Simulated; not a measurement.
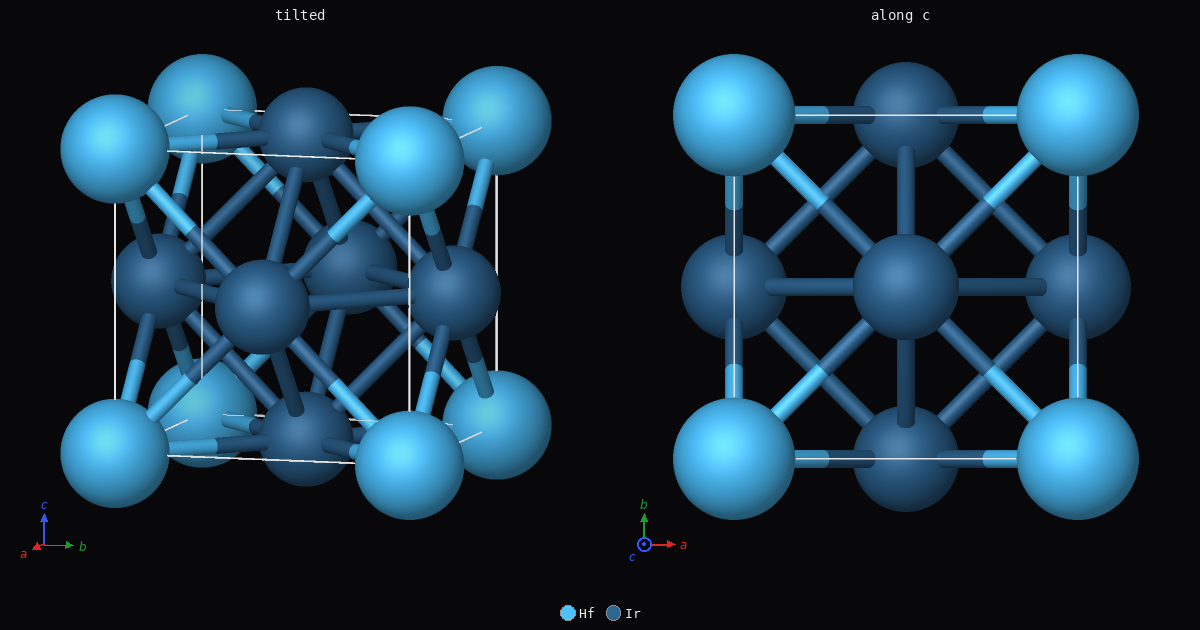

We look at a ball-and-stick model of the crystal slightly off an axis and along the c axis. Thin lines show the conventional unit cell, with boundary atoms drawn in all their periodic places. Cell: a = 3.795 Å, b = 3.795 Å, c = 3.795 Å, α = 90.00°, β = 90.00°, γ = 90.00°.

The structure is one of HfIr$_{3}$. The structure has Pm-3m (No. 221) symmetry and a primitive cubic lattice. The arrangement is known as Cu₃Au (L1₂) type. In the cell are 1 Hf, 3 Ir, which makes 1 formula unit. Around each Hf lie twelve Ir in a cuboctahedral arrangement at about 2.7 Å. Around each Ir lie eight Ir and four Hf in a cuboctahedral arrangement (about 2.7 Å to Ir, 2.7 Å to Hf). Some metal-metal contacts may not be counted. The bonds build a three-dimensional framework.

The structure comes from a structure as deposited in the Crystallography Open Database. The cell was then strained or its atoms displaced on purpose. It was run through an electronic-structure code as a DFT input.

At this level of theory the cell isn't at rest (compressed, at 39 GPa), so its distances can differ from those at equilibrium, the more so the softer the solid.

Time and hardware: the PBEsol single point behind this (4 atoms in its input) took 14 s on one thread (processor not recorded). The program was a development build.
